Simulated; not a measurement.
## Electronic structure of La2TiZnO6 in real space

```cif
data_structure
_symmetry_space_group_name_H-M 'P 1'
_symmetry_Int_Tables_number 1
_cell_length_a 5.5296
_cell_length_b 5.6188
_cell_length_c 9.5873
_cell_angle_alpha 90.000
_cell_angle_beta 125.179
_cell_angle_gamma 90.000
_cell_volume 243.47
loop_
_atom_site_label
_atom_site_type_symbol
_atom_site_fract_x
_atom_site_fract_y
_atom_site_fract_z
_atom_site_occupancy
La1 La 0.25823 0.04334 0.24910 1
La2 La 0.74177 0.54334 0.25090 1
La3 La 0.74177 0.95666 0.75090 1
La4 La 0.25823 0.45666 0.74910 1
Ti1 Ti 0.50000 0.00000 0.00000 1
Ti2 Ti 0.50000 0.50000 0.50000 1
Zn1 Zn 0.00000 0.50000 0.00000 1
Zn2 Zn 0.00000 0.00000 0.50000 1
O1 O 0.73830 0.19992 0.95666 1
O2 O 0.26170 0.69992 0.54334 1
O3 O 0.26170 0.80008 0.04334 1
O4 O 0.73830 0.30008 0.45666 1
O5 O 0.65256 0.71747 0.95350 1
O6 O 0.34744 0.21747 0.54650 1
O7 O 0.34744 0.28253 0.04650 1
O8 O 0.65256 0.78253 0.45350 1
O9 O 0.82575 0.97727 0.24141 1
O10 O 0.17425 0.47727 0.25859 1
O11 O 0.17425 0.02273 0.75859 1
O12 O 0.82575 0.52273 0.74141 1
```

Space group P2₁/c; computed without spin polarisation.

All numbers below come from an electronic-structure code, DFT PBEsol, scalar-relativistic, plane waves, PAW.

The density is the valence pseudo-density of a PAW calculation; it isn't the true density close to the nuclei.

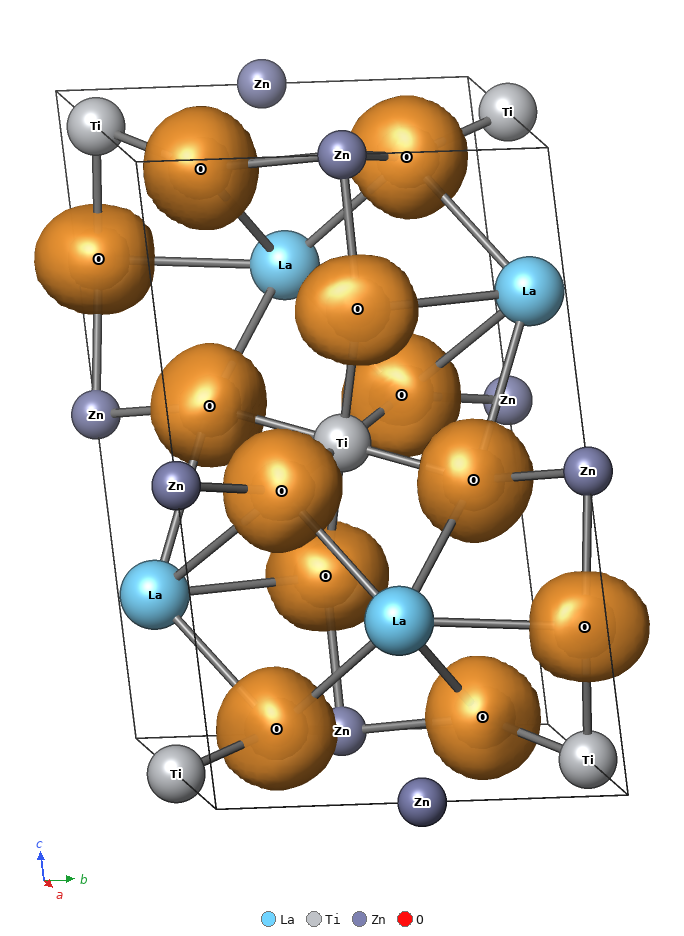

Figure 1. Isosurface of the electron localisation function at 0.75 (orange), seen slightly off an axis. Only the valence region is drawn (cores and ρ < 0.01 e/Å³ removed). Sticks mark near contacts.

Identify the bonds, lone pairs and shells in this picture.

Answer. The ELF exceeds this value in twelve regions wrapped around O (the valence shell of each), counted in one cell of 20 atoms. Any copies at cell faces, edges or corners count once.


Ti–O (1.95 Å): the ELF peaks at about 0.80 in the valence shell of O, 0.6 Å from its nucleus, and is about 0.20 at the midpoint (no shared electron pair shows on this line). Zn–O (2.08 Å): the ELF peaks at about 0.80 in the valence shell of O, 0.6 Å from its nucleus, and is about 0.20 at the midpoint (no shared electron pair shows on this line).

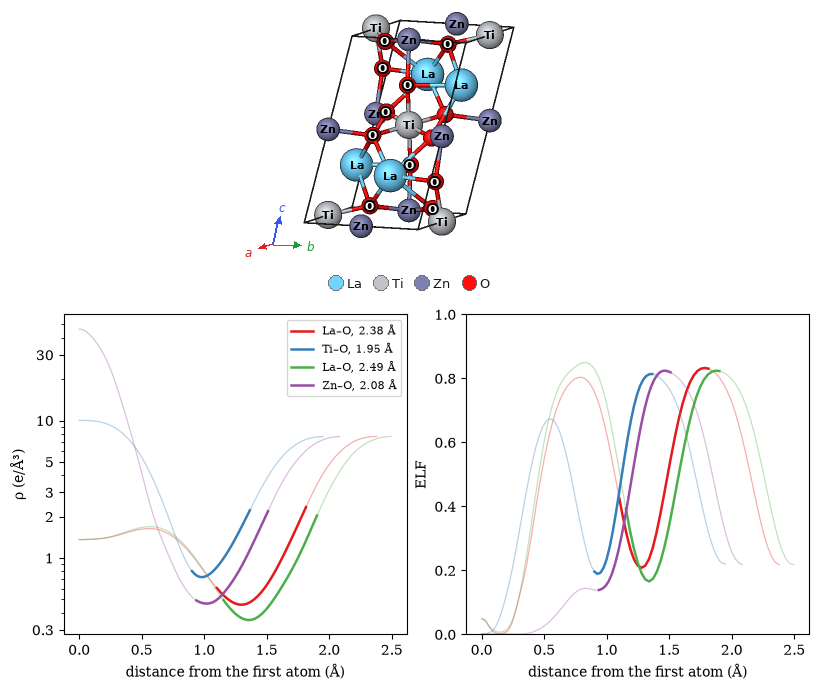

Figure 2. Valence electron density and ELF along straight lines between neighbouring atoms. Thin, pale parts lie inside the atomic spheres. The structure is drawn too.

What can be read from the curves?

Answer. La–O (2.38 Å): ρ is about 0.5 e/Å³ halfway; the ELF is about 0.25 at the midpoint: a largely ionic contact.
Ti–O (1.95 Å): the density is about 0.73 e/Å³ at the midpoint; the ELF peaks at about 0.80 in the valence shell of O, 0.6 Å from its nucleus, and is about 0.20 at the midpoint: no localised pair shows between them.
La–O (2.49 Å): the density is about 0.4 e/Å³ at the midpoint, with its minimum of 0.35 e/Å³ about 1.4 Å from La; the ELF is about 0.25 at the midpoint; a closed-shell, largely ionic contact.
Zn–O (2.08 Å): ρ at the midpoint is about 0.47 e/Å³; the ELF peaks at about 0.80 in the valence shell of O, 0.6 Å from its nucleus, and is about 0.20 at the midpoint; no localised pair shows between them.

Does the calculation give a band gap?

Answer. It is gapped, with a Kohn–Sham gap of 2.9 eV at the computed k-points, an upper bound to the gap of this method.

Time and hardware: the PBEsol single point behind this (20 atoms in its input) took 52 s of wall time on 8 threads of Intel Xeon Platinum 8259CL (Skylake/Cascade Lake), with a peak memory of 3.1 GiB. Launch command: `dft run input.yaml --threads 8 --pin off --max-ram 22528MiB --backend cpu --events-out ev --progress --plain --runs-dir out`. The host was shared, and the program was a development build.
